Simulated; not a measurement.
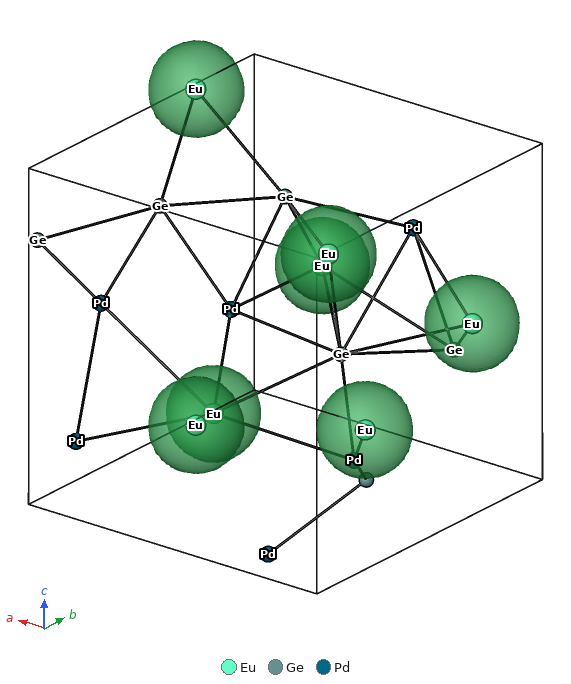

EuGePd (amorphous cell). Isosurface of the magnetisation density (up minus down) at +0.15 e/Å³ (green), seen at an oblique angle. Sticks mark near contacts.

Not relaxed (largest force component 0.8 eV/Å); no Hubbard U on the f states and no spin–orbit coupling; spin-polarised.

All numbers below come from DFT PBEsol, scalar-relativistic, plane waves, PAW.

Core electrons are frozen (PAW), and the valence fields are smoothed inside the atomic spheres.

### Which atoms carry the moments, and with what signs?

The spin density sits on Eu: +6.6 μB (×6) in one cell of 18 atoms: parallel moments (a ferromagnetic arrangement) in this solution. The cell of the calculation (18 atoms) carries 41.3 μB of net spin moment.

Cost: the PBEsol single point behind this (18 atoms in its input) took 66 s on 8 threads of Arm Neoverse V1, with a peak memory of 3.7 GiB. The host was shared, so the time is rough. The program was a development build.
